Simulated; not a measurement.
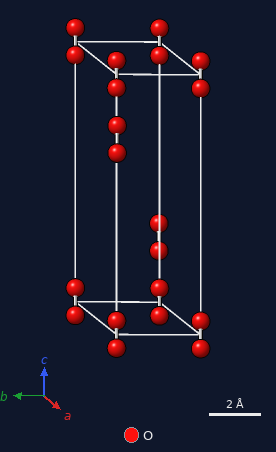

This is the input geometry for a relaxation of crystalline O (set up in R-3m). The picture is a ball-and-stick view of the cell of the calculation, seen from a free direction.

Case: biaxial strain in the a-b plane of -2.0 %; c and atoms relaxed.

All numbers below come from an electronic-structure code, DFT r2SCAN, scalar-relativistic, plane waves, PAW.

Input
```yaml
crystal:
  lattice:
    - [3.3584810925, 0.0, 0.0]
    - [-1.6792405463, 2.9085299443, 0.0]
    - [0.0, 0.0, 11.6060970727]
  atoms:
    - { symbol: O, position: [0.3333333333, 0.6666666667, 0.7192696028], spin: 0.63 }
    - { symbol: O, position: [0.0, 0.0, 0.9473970638], spin: 0.63 }
    - { symbol: O, position: [0.0, 0.0, 0.0526029362], spin: 0.63 }
    - { symbol: O, position: [0.6666666667, 0.3333333333, 0.2807303972], spin: 0.63 }
    - { symbol: O, position: [0.6666666667, 0.3333333333, 0.3859362695], spin: 0.63 }
    - { symbol: O, position: [0.3333333333, 0.6666666667, 0.6140637305], spin: 0.63 }
basis:
  ecutwfc: 500
kpoints:
  mp_grid: { grid: [12, 12, 4] }
hamiltonian:
  xc: r2scan
scf:
  occupations: { method: gaussian, width: 0.02 }
output:
  forces: true
  stress: true
  eigenvalues: true
  populations: true
magnetization:
  spin_polarized: true
relax:
  adjacent_minimum: "off"
  f_tol: 0.008
  max_steps: 40
  cell: { stress_tol: 0.015, fix: [a, b, gamma] }
```

Launched with:
```bash
dft run input.yaml --threads 1 --pin off --max-ram 2560MiB --backend cpu --events-out ev --progress --plain --runs-dir out
```

Question: What does the optimiser find from here?

Answer: The energy falls by 3.9 meV per atom in 6 accepted moves (8 points after the start). Largest force component: 1.1 eV/Å at the start, 0.00015 eV/Å at the end. The pressure goes from −1.73 to 0.10 GPa. At 2 points the geometry stayed and the basis and grid were re-selected for the new cell (energy shift of 0.1 meV per atom at most each time). No atom moves by more than 0.005 Å relative to the cell. Cell: a = b unchanged at 3.358 Å, c 11.606 → 11.510 Å (−0.8 %). Volume −0.8 %. Among the contacts that change: O1–O6 1.221 → 1.207 Å. The space group stays R-3m (No. 166). Cost: 6.5 min on 1 thread of Arm Neoverse V2, on a shared host, peak memory 0.82 GiB.

Limits of the set-up: without a dispersion correction the spacing of layers or molecules that only dispersion holds together is unreliable.
